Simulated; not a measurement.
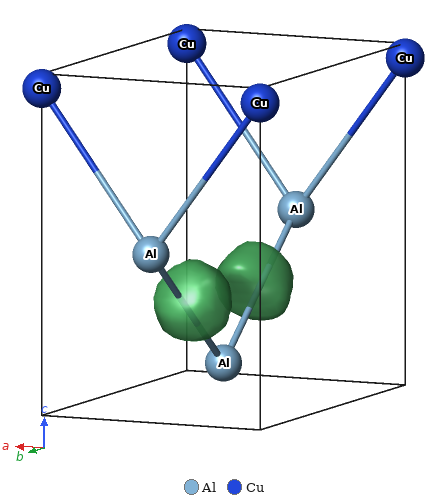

Figure 1: Al₂Cu. Isosurface of the ELF at 0.75 (green), seen at an oblique angle. Only the valence region is drawn (cores and ρ < 0.01 e/Å³ removed). Sticks mark near contacts.

Space group Pmm2; a point of a scan over the structure, not its minimum; a structure from a database of computed crystals, not necessarily the ambient phase; changed on purpose from its base cell (mode 4 frozen in at -0.445 Å, strain +e along z and -e/2 along x and y +0.0000); not relaxed (largest force 1.3 eV/Å); computed pressure about 3 GPa in this cell; computed without spin polarisation; PAW files of the earlier set (soft_1).

Theory: DFT PBEsol, scalar-relativistic, plane waves, PAW.

In a PAW calculation such maps are meaningful between the atoms, not at the nuclei.

```
Al Cu
1.0
     0.00000    0.00000    2.84589
     0.00000    4.08421    0.00000
    -4.08421    0.00000    0.00000
Al Cu
2 1
Direct
  0.50000 0.00000 0.49254
  0.50000 0.50000 0.10896
  0.00000 0.00000 0.95691
```

**Describe the localisation domains.**

The surface consists of two regions between bonded Al–Al atoms, counted in one cell of 3 atoms. Regions shared between cells count once.

Values along some short contacts:
Al–Cu (2.37 Å): the ELF peaks at about 0.65 between the atoms. Al–Al (2.57 Å): the ELF peaks at about 0.80 between the atoms.

**Metal or insulator at this level of theory?**

It is gapless in this calculation (a metal or semimetal).

Timing: the PBEsol single point behind this (3 atoms in its input) took 43 s (wall time) on 2 threads of Arm Neoverse N1, with a peak memory of 0.58 GiB. Launch command: `dft run input.yaml --threads 2 --pin off --max-ram 4096MiB --backend cpu --events-out ev --progress --plain --runs-dir out`. The host was shared, and the program was a development build.
